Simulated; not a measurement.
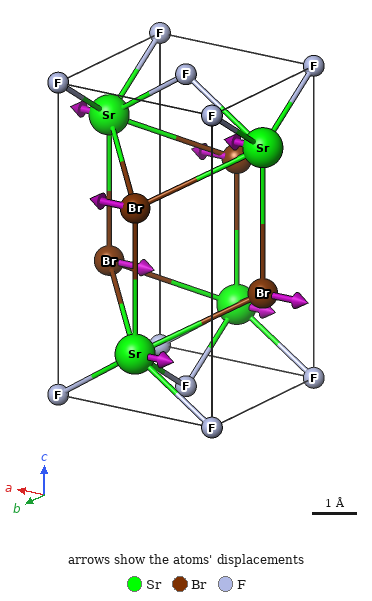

The lowest optical mode of solid SrBrF, space group P4/nmm (No. 129), at the zone centre. The purple arrows are the displacements of the atoms (eigenvector over the root of the mass), of arbitrary overall length and sign. A ball-and-stick model of the cell of the calculation, seen from a free direction.

Level of theory: DFT PBE, scalar-relativistic, plane waves, PAW. (plane-wave cutoff 420 eV; k-point mesh 6 × 6 × 4; occupations gaussian; smearing width 0.05 eV; no spin polarisation)

Frequencies are those without the non-analytic (LO–TO) term.

> Is this crystal at a minimum with respect to the drawn distortion?

Yes: this softest mode has a real frequency, and so have all others here. That speaks for this wave vector alone: the rest of the zone wasn't checked in this run. This is the E_g mode (doubly degenerate; one member of the set is drawn) at 10.4 meV, the lowest optical level, Raman-active by symmetry. The F atoms hardly move; all motion is along a; atoms of one kind move against one another, with no net shift of any sublattice; it mainly bends the Br–Sr, F–Sr bonds; the kinetic energy is shared as Br 64 %, Sr 36 %.

The PBE phonon run behind this took 53 s on 2 threads of Arm Neoverse V1, with a peak memory of 0.54 GiB. The command was `dft run input.yaml --threads 2 --pin off --max-ram 5120MiB --backend cpu --events-out ev --progress --plain --runs-dir out`. The host was shared, and the program was a development build.
